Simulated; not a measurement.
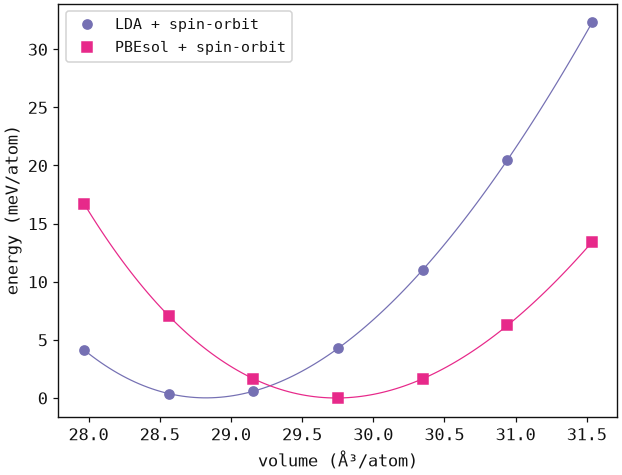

The plot gives the computed energy against volume, with one curve for each functional, for InBi (space group P4/nmm).

Method: plane-wave DFT, spinors without magnetism; energies at scaled volumes of the given cell, shape and fractions fixed, counted from the fit's minimum, third-order Birch-Murnaghan fit. All runs: no spin polarisation.

k mesh 6×6×6; occupations Fermi–Dirac; smearing width 0.05 eV; potentials built-in PAW; wave cutoff 420 eV; density cutoff 1680 eV.

**Order the curves by fitted equilibrium volume, smallest first.**

LDA + spin-orbit 28.825, PBEsol + spin-orbit 29.741 Å³/atom.

**Order the curves by fitted bulk modulus, smallest first.**

PBEsol + spin-orbit 44.7, LDA + spin-orbit 48.8 GPa.

Limits of the calculation: shape and atomic fractions are frozen while scaling, which makes layered, chain and framework solids too stiff.

Cost: 16 timed runs behind this (inputs of 4 atoms) needed 28 s to 4.3 min of wall time each (median 32 s), on 2 threads of Arm Neoverse V1. The hosts were shared, and the program was a development build.
